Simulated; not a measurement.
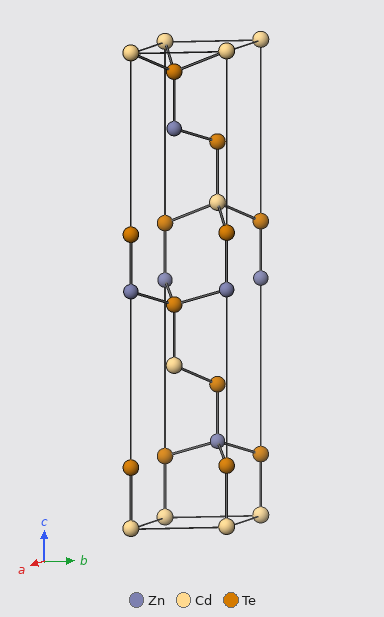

The figure gives a ball-and-stick picture of the atoms, viewed slightly off an axis. The wireframe shows the conventional unit cell. Cell: a = 4.47 Å, b = 4.47 Å, c = 22.08 Å, α = 90.00°, β = 90.00°, γ = 120.00°.

The model was built from a structure listed in the Materials Project. Earlier steps of the study may have refined or changed the cell and positions. The program was used for an electronic-structure calculation on it.

### Give a description of the structure.

The solid is ZnCdTe₂. The structure has R3m (No. 160) symmetry and a rhombohedral (trigonal R) lattice. Content of the cell: 3 Zn, 3 Cd, 6 Te (Z = 3). Each Zn has four Te in a tetrahedral arrangement at about 2.6 to 2.7 Å. Around each Cd lie four Te in a tetrahedral arrangement at about 2.8 Å. Te takes two kinds of site: 3a with three Zn and one Cd in a tetrahedral arrangement (about 2.7 Å to Zn, 2.8 Å to Cd); 3a with three Cd and one Zn in a tetrahedral arrangement (about 2.8 Å to Cd, 2.6 Å to Zn). The bonds build a three-dimensional framework.

Theory: DFT r2SCAN, scalar-relativistic, plane waves, PAW. Numerical settings: E_cut = 500 eV, k-points about 0.18 Å⁻¹ apart, Gaussian smearing of 0.02 eV, no spin polarisation.

### Does it come out as a metal, or with a gap?

A semiconductor at this level, with a gap of 1.22 eV, direct.

### Give the Bader charge of each element.

Zn +0.63 e; Cd +0.59 e; Te -0.61 e.

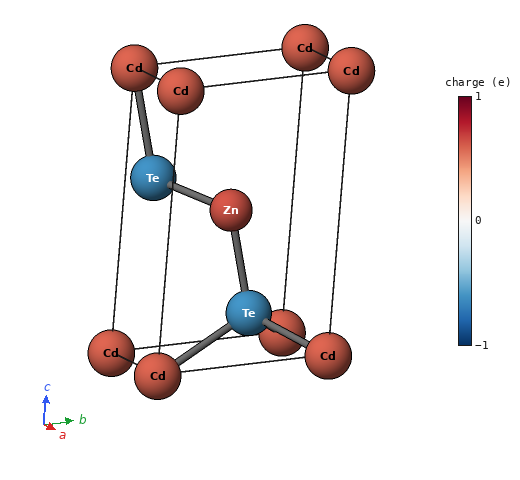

The atoms coloured by those charges. The run's cell of 4 atoms is drawn in a reduced setting, so axes and origin can differ from the first picture.

### Is this an equilibrium geometry for the method given?

Yes. All forces vanish to within 0.01 eV/Å. The pressure is 0.0 GPa, close to zero.

The r2SCAN single point behind this (4 atoms in its input) needed 7 min of wall time on one thread of Arm Neoverse V1. Command: `dft run input.yaml --threads 1 --pin off --max-ram 2560MiB --backend cpu --events-out ev --progress --plain --runs-dir out`. The host was shared, so the time is rough. The program was a development build.
